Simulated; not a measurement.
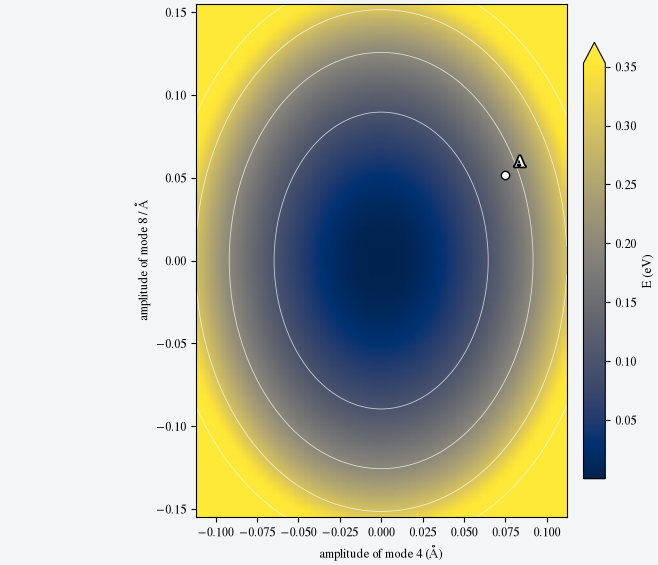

CoSi2 (Fm-3m, No. 225; 3 atoms in the cell). The energy is mapped over two normal modes frozen in (zone-centre modes of the 3-atom cell of this scan). First axis: amplitude of mode 4 (344 cm⁻¹), largest displacement. Second axis: amplitude of mode 8 (347 cm⁻¹), largest displacement. Nothing is relaxed (the cell and all other modes fixed). The scan uses a 7 × 7 grid; 16 points were computed and 33 follow by symmetry. Points are written as (first, second). All energies are given in eV per cell relative to the lowest grid point. The runs have no spin polarisation; a magnetic state may lie lower. Theory: DFT PBEsol, scalar-relativistic, plane waves, PAW. Settings: cutoff 520 eV, k-mesh 14×14×14, gaussian smearing 0.15 eV, no spin polarisation.

The picture shows a smooth colour map with a few white contour lines, one colour for all values above the top of the scale, the point A. Between grid points the surface is interpolated.

Question: Which way does the force act at A, and how strong is it?

Answer: A, at (0.075 Å, 0.052 Å), is not a stationary point. The computed force is 3.6 eV for each Å towards smaller values of the first coordinate and 1.3 eV for each Å towards smaller values of the second coordinate.

PAW datasets: the set soft_1.

Run time: the run behind this (3 atoms in its input) took 11 min of wall time on 2 threads of Arm Neoverse N1. The command was `dft run input.yaml --threads 2 --pin off --max-ram 4096MiB --backend cpu --events-out ev --progress --plain --runs-dir out`. The host was shared, and the program was a development build.
